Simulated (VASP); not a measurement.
Consider Se.

```
Se
1.0
     4.86816    0.00000    0.00000
     0.00000    7.90933    0.00000
     0.00000    0.00000    2.74020
Se
4
Cartesian
  3.2815 3.1720 0.7230
  4.0207 7.1267 2.0172
  1.5866 4.7373 0.7230
  0.8474 0.7826 2.0172
```

Space group P2₁2₁2; a cell that goes back to a database of computed crystals (as listed there, or changed since), not necessarily the ambient phase; not relaxed (largest force 0.5 eV/Å).

Level of theory: Kohn-Sham DFT of a periodic cell, PBE, VASP PAW PBE potentials, recommended in VASP.

**What can the converged valence pseudo-density and electron localisation function tell about the bonding?**

Se–Se (2.31 Å): the density is about 0.72 e/Å³ at the midpoint; the ELF peaks at about 0.75 between the atoms; localised, covalent bonding.

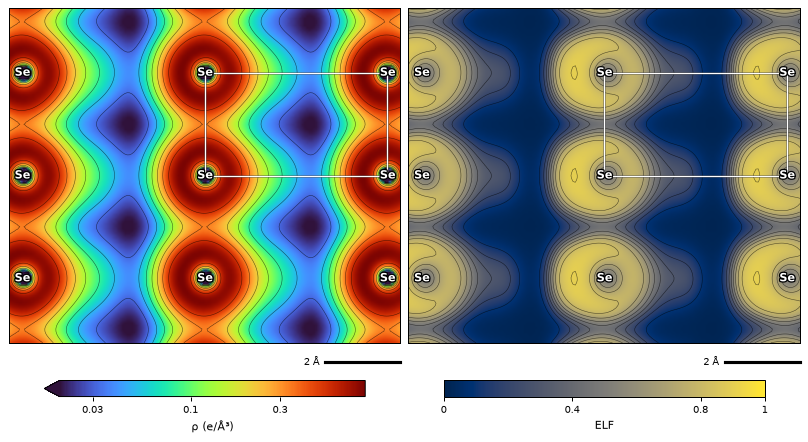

Computed valence pseudo-density and electron localisation function on the (010) plane of the conventional cell, in this order. 

Core electrons are frozen (PAW), and the valence fields are smoothed inside the atomic spheres.

The PBE single point behind this (4 atoms in its input) needed 16 s of wall time on one MPI rank of Intel Xeon 6975P-C (Granite Rapids). Launch command: `mpirun -np 1 vasp_std > vasp.out`. The host was shared, so the time is rough.
